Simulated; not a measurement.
# Rb$_{16}$IBr$_{15}$ (cell with a defect): what the fields show

Input

```
crystal:
  lattice:
    - [-7.0128668368, 7.0128668368, -7.0128668368]
    - [-7.0128668368, -7.0128668368, 7.0128668368]
    - [7.0128668368, 7.0128668368, 7.0128668368]
  atoms:
    - { symbol: Rb, position: [0.25, 0.25, 0.5] }
    - { symbol: Rb, position: [0.0, 0.5, 0.5] }
    - { symbol: Rb, position: [0.0, 0.25, 0.75] }
    - { symbol: Rb, position: [0.75, 0.75, 0.5] }
    - { symbol: Rb, position: [0.75, 0.5, 0.75] }
    - { symbol: Rb, position: [0.75, 0.25, 0.0] }
    - { symbol: Rb, position: [0.5, 0.0, 0.5] }
    - { symbol: Rb, position: [0.5, 0.75, 0.75] }
    - { symbol: Rb, position: [0.5, 0.5, 0.0] }
    - { symbol: Rb, position: [0.5, 0.25, 0.25] }
    - { symbol: Rb, position: [0.25, 0.0, 0.75] }
    - { symbol: Rb, position: [0.25, 0.75, 0.0] }
    - { symbol: Rb, position: [0.25, 0.5, 0.25] }
    - { symbol: Rb, position: [0.0, 0.0, 0.0] }
    - { symbol: Rb, position: [0.0, 0.75, 0.25] }
    - { symbol: Rb, position: [0.75, 0.0, 0.25] }
    - { symbol: I, position: [0.0, 0.0, 0.5] }
    - { symbol: Br, position: [0.75, 0.25, 0.5] }
    - { symbol: Br, position: [0.75, 0.0, 0.75] }
    - { symbol: Br, position: [0.5, 0.5, 0.5] }
    - { symbol: Br, position: [0.5, 0.25, 0.75] }
    - { symbol: Br, position: [0.5, 0.0, 0.0] }
    - { symbol: Br, position: [0.25, 0.75, 0.5] }
    - { symbol: Br, position: [0.25, 0.5, 0.75] }
    - { symbol: Br, position: [0.25, 0.25, 0.0] }
    - { symbol: Br, position: [0.25, 0.0, 0.25] }
    - { symbol: Br, position: [0.0, 0.75, 0.75] }
    - { symbol: Br, position: [0.0, 0.5, 0.0] }
    - { symbol: Br, position: [0.0, 0.25, 0.25] }
    - { symbol: Br, position: [0.75, 0.75, 0.0] }
    - { symbol: Br, position: [0.75, 0.5, 0.25] }
    - { symbol: Br, position: [0.5, 0.75, 0.25] }
  host:
    lattice:
      - [0.0, 3.5064334184, 3.5064334184]
      - [3.5064334184, 0.0, 3.5064334184]
      - [3.5064334184, 3.5064334184, 0.0]
    atoms:
      - { symbol: Rb, position: [0.0, 0.0, 0.0] }
      - { symbol: Br, position: [0.5, 0.5, 0.5] }
basis:
  ecutwfc: 420
  xc_grid: 2
kpoints:
  mp_grid: { grid: [2, 2, 2], shift: [0.5, 0.5, 0.5] }
hamiltonian:
  xc: pbe
scf:
  occupations: { method: gaussian, width: 0.01 }
output:
  forces: true
  stress: false
  eigenvalues: true
  charged_corrections:
    defect_position: [0.0, 0.0, 0.5]
    epsilon: [[5.6602, 0.0, 0.0], [0.0, 5.6602, 0.0], [0.0, 0.0, 5.6602]]
  write_density: true
  write_potential: true
  elf: true
  volumetric_format: npy
relax:
  adjacent_minimum: "off"
  f_tol: 0.025
  max_steps: 45
```

Launched as:

```sh
dft run input.yaml --threads 4 --pin off --max-ram 6144MiB --backend cpu --events-out ev --progress --plain --runs-dir out
```

The fields are those of the relaxed geometry.

Computed with DFT PBE, scalar-relativistic, plane waves, PAW.

Core electrons are frozen (PAW), and the valence fields are smoothed inside the atomic spheres.

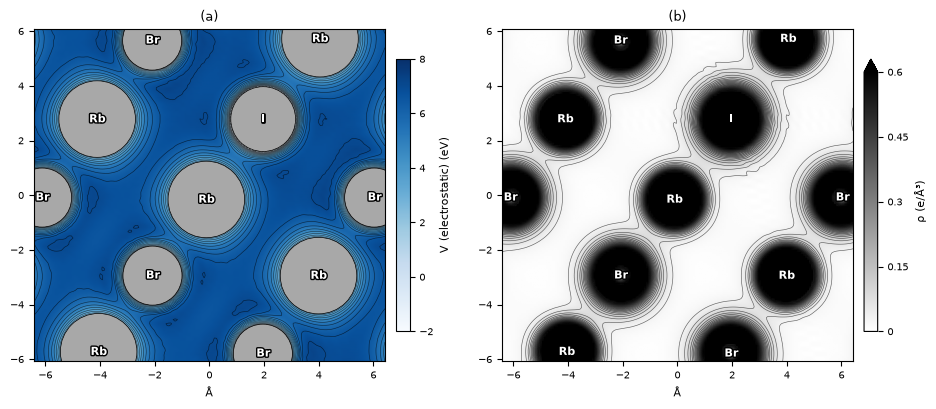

Figure 1. (a) electrostatic potential energy of an electron; (b) valence pseudo-density on the (001) plane of the calculation cell. Grey discs cover the atomic cores in the potential map.

### Describe what can be read from this map.

The plane passes through Rb, I and Br nuclei. Rb–Br (3.41 Å): the density is about 0.08 e/Å³ at the midpoint. Rb–I (3.60 Å): the density is about 0.08 e/Å³ at the midpoint. Rb–Br (3.51 Å): ρ at the midpoint is about 0.07 e/Å³. The density dies away to nearly zero in the voids. Outside the cores the potential energy rises away from the atoms and is highest about 1.9 Å from the nearest atoms; its zero is arbitrary.

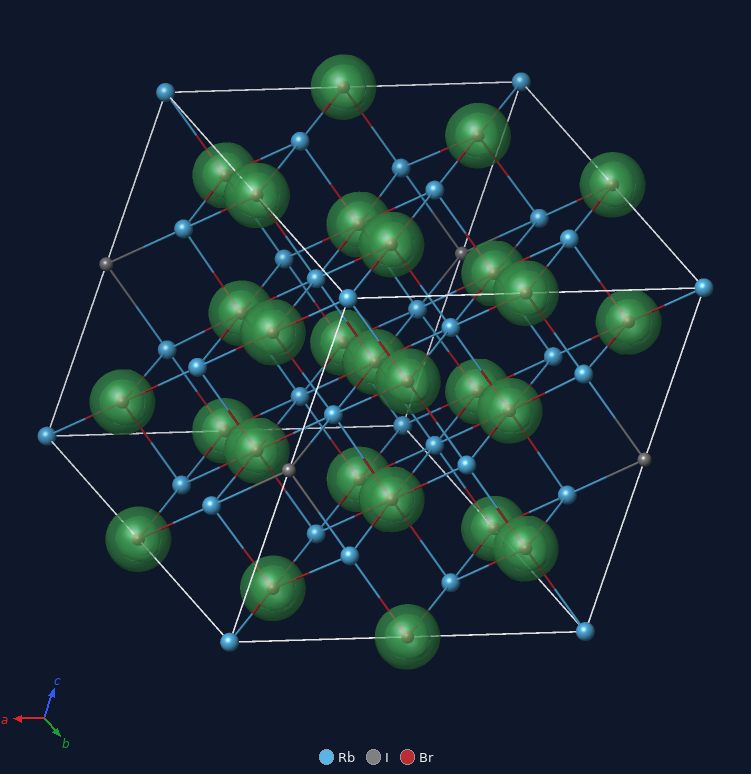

Figure 2. Isosurface of the electron localisation function at 0.85 (green), seen at an oblique angle. Core shells and regions of very low density are left out. Sticks mark near contacts.

### Where are the electrons localised?

At this value the surface marks out 15 regions wrapped around Br (the valence shell of each), counted in one cell of 32 atoms. Any copies at cell faces, edges or corners count once. Along the contacts the grid gives the following. Rb–Br (3.41 Å): the ELF is about 0.10 at the midpoint; a closed-shell, largely ionic contact. Rb–I (3.60 Å): the ELF peaks at about 0.80 in the valence shell of I, 1.3 Å from its nucleus, and drops to about 0.05 between the two atoms (a closed-shell, largely ionic contact).

### Does the calculation make it a metal, or give it a gap?

It is gapped, with a Kohn–Sham gap of 4.5 eV on the k-point mesh (the band edges may lie off the mesh, which would make the gap smaller).

Timing: the PBE relaxation behind this (32 atoms in its input) took 31 s of wall time on 4 threads of Arm Neoverse V2, with a peak memory of 2.5 GiB. The machine was shared, and the program was a development build.
